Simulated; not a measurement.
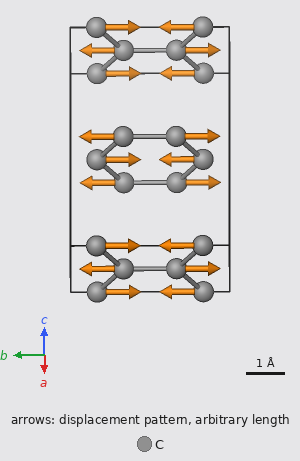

Phonons of solid C, space group Fmmm (No. 69), at the zone centre. The optical levels lie at 886, 1579, 1615 cm⁻¹. One mode is drawn. The orange arrows give the relative displacements of the atoms. The picture is a ball-and-stick view of the conventional cell (4 times the calculation's cell), seen from a free direction. Lengths and directions refer to the drawn axes.

Level of theory: DFT LDA, scalar-relativistic, plane waves, PAW. Settings: plane-wave cutoff 420 eV; k-point mesh 18 × 18 × 18; occupations gaussian; smearing width 0.02 eV; no spin polarisation.

Frequencies are those without the non-analytic (LO–TO) term.

> To which level does it belong?

The level at 1615 cm⁻¹. This is the A_g mode, the highest optical level, Raman-active by symmetry. All motion is along b; atoms of one kind move against one another, with no net shift of their sublattice; it stretches the shortest C–C bonds (1.41 Å).

Limits of the set-up: layers or molecules are held without a dispersion correction, so any spacing between them is unreliable.

Time and hardware: the LDA phonon run behind this took 38 s of wall time on one thread of Intel Xeon Platinum 8488C (Sapphire Rapids), with a peak memory of 0.65 GiB. The host was shared, so the time is rough. The program was a development build.
